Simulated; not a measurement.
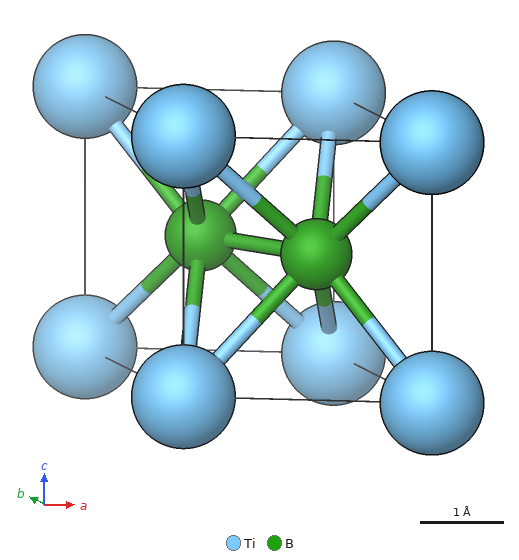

The starting point is a crystal of TiB2 (set up in P6/mmm). Style: ball-and-stick. Shown: the cell of the calculation, slightly off an axis.

Level of theory: DFT, PBEsol, PAW with the program's default frozen-core files, scalar-relativistic. Settings: plane-wave cutoff 420 eV; k-point mesh 15 × 15 × 13; occupations fermi dirac; smearing width 0.08 eV; no spin polarisation.

Change: All lengths are scaled by +1.3 % (volume +4.0 %), the atoms keeping their fractional coordinates. No relaxation follows.

The input:
```yaml
crystal:
  lattice:
    - [3.069060644, 0.0, 0.0]
    - [-1.534530322, 2.6578844835, 0.0]
    - [0.0, 0.0, 3.2708838193]
  atoms:
    - { symbol: Ti, position: [0.0, 0.0, 0.0] }
    - { symbol: B, position: [0.3333333333, 0.6666666667, 0.5] }
    - { symbol: B, position: [0.6666666667, 0.3333333333, 0.5] }
kpoints:
  mp_grid: { grid: [15, 15, 13] }
scf:
  occupations: { method: fermi_dirac, width: 0.08 }
hamiltonian:
  xc: pbesol
  pseudopotentials: { kind: paw }
output:
  forces: true
  stress: true
  eigenvalues: true
  efg: { contact_densities: true }
```

Run as
```bash
dft run input.yaml --threads 1 --pin off --max-ram 6144MiB --backend cpu --events-out ev --progress --plain --runs-dir out
```

Q: Predict the response.

A: The energy rises by 20.9 meV per atom. Pressure: −5.1 GPa before, −14.1 GPa after. The principal stresses (compression positive) are −14.5 GPa along c and −13.9 GPa across it. All forces vanish by symmetry. Among the bonded contacts that change: B–Ti 2.380 → 2.411 Å, B–B 1.749 → 1.772 Å. The space group stays P6/mmm (No. 191).

Run times: of two timed runs behind this (inputs of 3 atoms), the shorter took 4.2 s of wall time and the longer 20 s, on one thread of Arm Neoverse V2. The hosts were shared, and the program was a development build.
